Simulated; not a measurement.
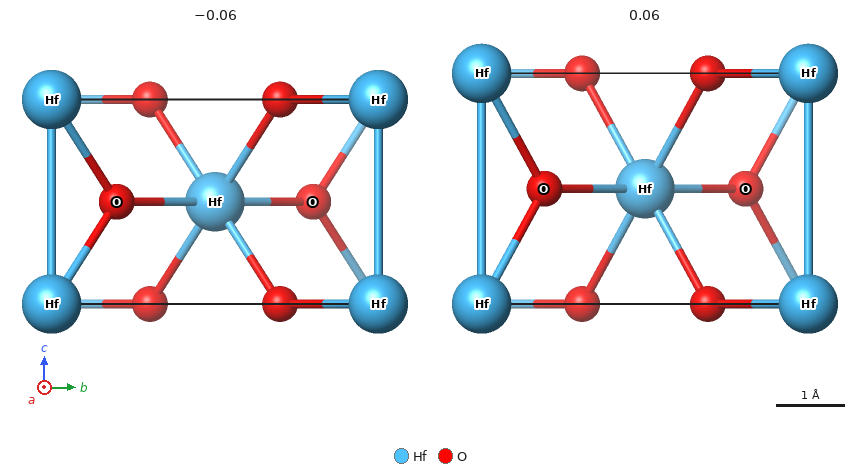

A crystal of HfO2 (set up in P4_2/mnm), under strain along c alone (the other axes held, atoms relaxed), with energies (extrapolated to zero smearing) counted from the relaxed crystal, which is the row at zero. The picture shows the first and the last member. A ball-and-stick model of the cell of the calculation, seen along the a axis.

Computed with an electronic-structure code: DFT r2SCAN, scalar-relativistic, plane waves, PAW. (plane-wave cutoff 500 eV; k-point mesh 6 × 6 × 8; occupations gaussian; smearing width 0.02 eV; no spin polarisation; atoms relaxed in a fixed cell; force threshold 0.008 eV/Å)

```
strain  energy (meV/atom)  a (Å)  c (Å)  band gap (eV)
 −0.06              76.14  4.838  3.027           4.41
 −0.04              32.74  4.838  3.092           4.49
 −0.02                  ?      ?      ?              ?
   0.0               0.00  4.838  3.220           4.53
  0.02               7.40  4.838  3.285           4.50
  0.04              28.55  4.838  3.349           4.38
  0.06              61.91  4.838  3.414           4.22
```

> One row is withheld. What does the calculation give there?

A parabola through three neighbouring rows (−0.06, −0.04, 0.0) gives, with Lagrange weights, (−0.3333)(76.14) + (1.0000)(32.74) + (0.3333)(0.00) = 7.36 meV/atom. The calculation gives 7.91 meV/atom (a = 4.838 Å, c = 3.156 Å). The estimate is 0.55 meV/atom too low. For the gap a parabola through the rows −0.06, −0.04, 0.0 gives 4.53 eV, and the calculation 4.53 eV (semilocal gaps, lower than measured ones as a rule). From the first member to the last: Hf–Hf 3.027 → 3.414 Å, Hf–O 2.037 → 2.156 Å, Hf–O 2.058 → 2.105 Å.

The whole series:

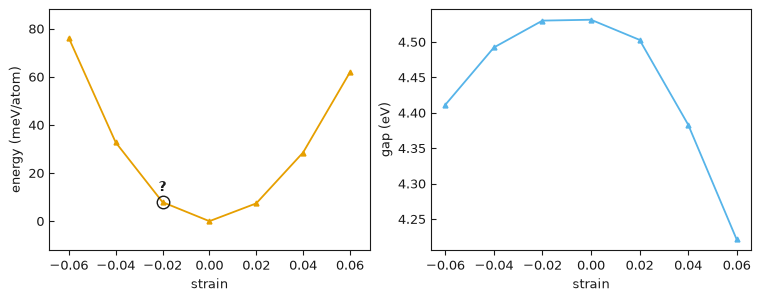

Whether another phase lies lower wasn't checked.

Wall-clock times with 6 atoms in the input, where recorded: r2SCAN single point, 9.1 s on one thread of Intel Xeon 6975P-C (Granite Rapids); r2SCAN relaxation (6 runs), 2 to 2.6 min each on one thread of Intel Xeon at 2.5 GHz (Skylake/Cascade Lake). Launch command: `dft run input.yaml --threads 1 --pin off --max-ram 2560MiB --backend cpu --events-out ev --progress --plain --runs-dir out`. Each time covers all that its run computed. The hosts were shared with other jobs. The program was a development build.
